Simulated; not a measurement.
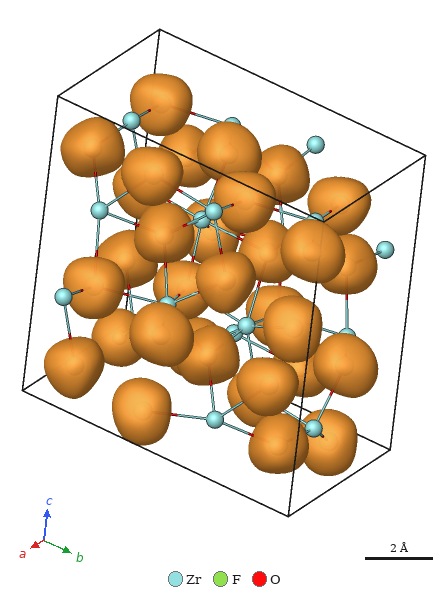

Figure 1: Zr₁₆O₃₁F (cell charge +1, with a compensating background) (cell with a defect). Isosurface of the electron localisation function at 0.6 (orange), seen slightly off an axis. Only the valence region is drawn (cores and ρ < 0.01 e/Å³ removed). Sticks mark near contacts.

Method: DFT PBE, scalar-relativistic, plane waves, PAW.

In a PAW calculation such maps are meaningful between the atoms, not at the nuclei.

```xyz
48
Lattice="5.3238 -5.0981 -5.1280 -5.3238 -5.0981 5.1280 -5.3238 5.0981 -5.1280" Properties=species:S:1:pos:R:3 pbc="T T T"
Zr    0.1122   -1.2477   -1.1877
Zr    0.1799   -1.3582   -6.3920
Zr    0.1620   -6.4417   -1.2848
Zr   -5.1663   -1.3508   -1.2817
Zr   -2.4332    1.2791   -6.3241
Zr    2.8047   -3.7324   -6.3933
Zr   -2.5167   -3.7357   -6.4443
Zr   -2.4990   -3.7263   -1.3033
Zr   -5.5123   -3.7156   -3.8340
Zr   -5.4540   -3.7317    1.2941
Zr   -5.4670    1.3642   -3.8513
Zr   -0.2536   -3.8041   -3.9058
Zr   -2.7784   -6.3850    1.2533
Zr   -8.1414   -1.3803    1.2957
Zr   -2.8154   -1.3532    1.2768
Zr   -2.8377   -1.3751   -3.8403
F     1.1523   -2.7529   -2.5314
O    -4.1133    2.3693   -2.5442
O    -4.1054   -2.7151    2.5780
O    -4.1317   -2.7134   -2.5570
O    -3.4137   -5.4665    3.0871
O    -3.3704   -5.4322   -2.0228
O     1.9335   -5.3979   -2.0528
O    -3.3878   -0.3218   -2.0374
O    -0.7013    0.3180   -7.1399
O    -0.7192    0.3743   -1.9994
O    -6.0765    0.3038   -2.0691
O    -0.7244   -4.7619   -2.0740
O    -6.8482   -2.4207   -2.5464
O    -1.4555   -7.4693   -2.5472
O    -1.4533   -2.3772   -7.6968
O    -1.4416   -2.3621   -2.5702
O    -4.5829   -5.4294    0.5458
O    -4.6056   -5.4227   -4.5611
O     0.7294   -5.4296   -4.6189
O    -4.5771   -0.3120   -4.6216
O    -1.2095   -7.4443    0.0176
O    -6.5005   -2.3830    0.0268
O    -1.2019   -2.3774    0.0088
O    -1.2333   -2.3909   -5.1478
O     3.4100   -4.7855   -4.6176
O    -1.8961    0.3091   -4.5667
O    -1.9099   -4.7606    0.4963
O    -1.9424   -4.7920   -4.6325
O     1.4546   -2.7281   -5.0559
O    -3.8527    2.3848   -5.1464
O    -3.8506   -2.7294    0.0097
O    -3.8824   -2.7393   -5.1207
```

> Describe the localisation domains.

The surface consists of one region wrapped around F (its valence shell) and 31 regions wrapped around O (the valence shell of each), counted in one cell of 48 atoms. Regions shared between cells count once. Along the contacts the grid gives the following. Zr–O (1.99 Å): the ELF peaks at about 0.80 in the valence shell of O, 0.6 Å from its nucleus, and drops to about 0.25 between the two atoms: no localised pair shows between them. Zr–F (2.23 Å): the ELF is about 0.10 at the midpoint: no localised pair shows between them.

> Does the calculation make it a metal, or give it a gap?

It is gapped, with a Kohn–Sham gap of 4.0 eV on the k-point mesh, an upper bound to the gap of this method.

Time and hardware: the PBE relaxation behind this (48 atoms in its input) took 2 min of wall time on 4 threads of Intel Xeon Platinum 8259CL (Skylake/Cascade Lake), with a peak memory of 2.7 GiB. The command was `dft run input.yaml --threads 4 --pin off --max-ram 10240MiB --backend cpu --events-out ev --progress --plain --runs-dir out`. The host was shared with other jobs. The program was a development build.
